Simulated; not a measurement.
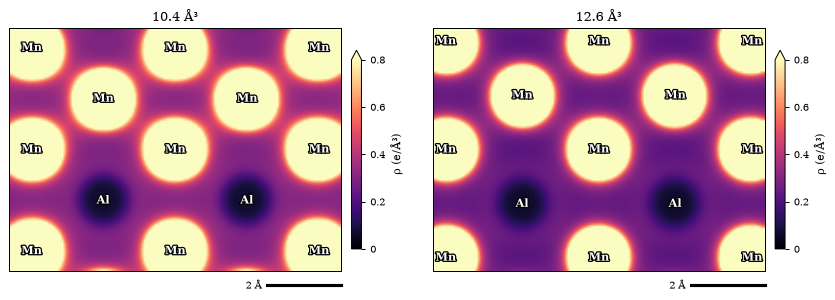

Mn₃Al. The valence pseudo-density of cells scaled evenly to different volumes (given per atom above each panel), on the (11̄0) plane of each (indices in the axes of the cell below), at one length scale and on one colour scale.

A structure from a database of computed crystals, not necessarily the ambient phase; spin-polarised.

Theory: DFT PBEsol, scalar-relativistic, plane waves, PAW.

In a PAW calculation such maps are meaningful between the atoms, not at the nuclei.

The largest cell:

```
Mn Al
1.0
     0.00000    2.93344    2.93344
     2.93344    0.00000    2.93344
     2.93344    2.93344    0.00000
Mn Al
3 1
Direct
  0.75000 0.75000 0.75000
  0.25000 0.25000 0.25000
  0.00000 0.00000 0.00000
  0.50000 0.50000 0.50000
```

| volume (Å³/atom) | Mn–Al contact in the plane (Å) | ρ at its midpoint (e/Å³) | pressure (GPa) | largest moment (μB) | 
| --- | --- | --- | --- | --- |
| 10.44 | 2.385 | 0.355 | 18.2 | 1.22 | 
| 10.79 | 2.411 | ? | ? | ? | 
| 12.62 | 2.540 | 0.280 | −12.3 | 2.82 | 

Q: What values belong in the row with question marks?

A: Over the known rows ln ρ falls by 1.53 per Å of Mn–Al distance (the line through the two), which gives 0.341 e/Å³ at 2.411 Å; the calculation gives 0.342 e/Å³. For the pressure, a straight line in volume between the neighbouring rows gives 13.3 GPa; the calculation gives 11.5, lower because pressure rises ever faster on compression. For the largest moment, a straight line in volume between the neighbouring rows gives 1.48 μB; the calculation gives 1.65.

Timing: 3 timed runs behind this (PBEsol single point; inputs of 4 atoms) took 12 s of wall time each, on one thread of Intel Xeon 6975P-C (Granite Rapids). Launch command: `dft run input.yaml --threads 1 --pin off --max-ram 2560MiB --backend cpu --events-out ev --progress --plain --runs-dir out`. The hosts were shared, so the times are rough. The program was a development build.
